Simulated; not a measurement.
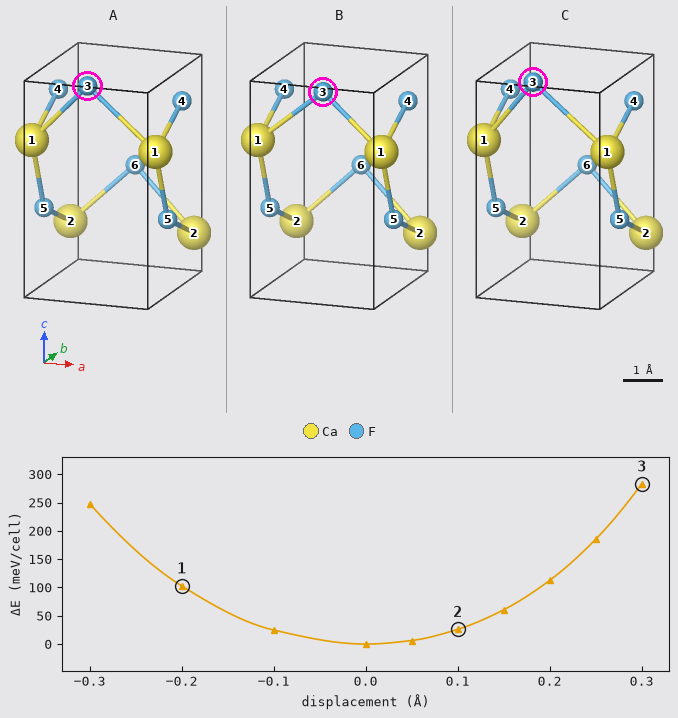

A crystal of CaF₂ (Pmc2_1): F3 (one in each cell of 6 atoms) is moved towards the nearest copy of atom 2 (Ca) at 2.331 Å, all else fixed. The frames are shuffled; the numbered points of the plot belong to them. The picture is a ball-and-stick view of the cell of the calculation, seen slightly off an axis. The ringed atoms are those of the scanned coordinate.

These are results of an electronic-structure code, DFT LDA, scalar-relativistic, plane waves, PAW, not measurements. Settings: plane-wave cutoff 420 eV; k-point mesh 8 × 6 × 4; occupations gaussian; smearing width 0.05 eV; no spin polarisation. Energies (free energies at the smearing named) are counted from the relaxed crystal.

> Which frame belongs to which numbered point?

Point 1 is frame B (the displacement −0.20 Å, 102.9 meV/cell); 2 is frame A (the displacement 0.10 Å, 26.0 meV/cell); 3 is frame C (the displacement 0.30 Å, 282.9 meV/cell). The lowest computed point lies at the displacement 0.00 Å (0.0 meV/cell). At the ends of the scan the energy is 247.8 meV/cell (−0.30 Å) and 282.9 meV/cell (0.30 Å). A fit over the points gives a curvature at zero of about 5.1 eV/Å². The well is nearly symmetric. At the highest point the shortest interatomic distance is 2.03 Å, against 2.16 Å in the reference. The distortion takes the space group from Pmc2_1 to P1.

Cost: 10 of the runs behind this (LDA single point; inputs of 6 atoms) needed 34 to 45 s of wall time each (median 35 s), on one thread of Intel Xeon at 2.5 GHz (Skylake/Cascade Lake). Launch command: `dft run input.yaml --threads 1 --pin off --max-ram 2560MiB --backend cpu --events-out ev --progress --plain --runs-dir out`. The hosts were shared with other jobs. The program was a development build.
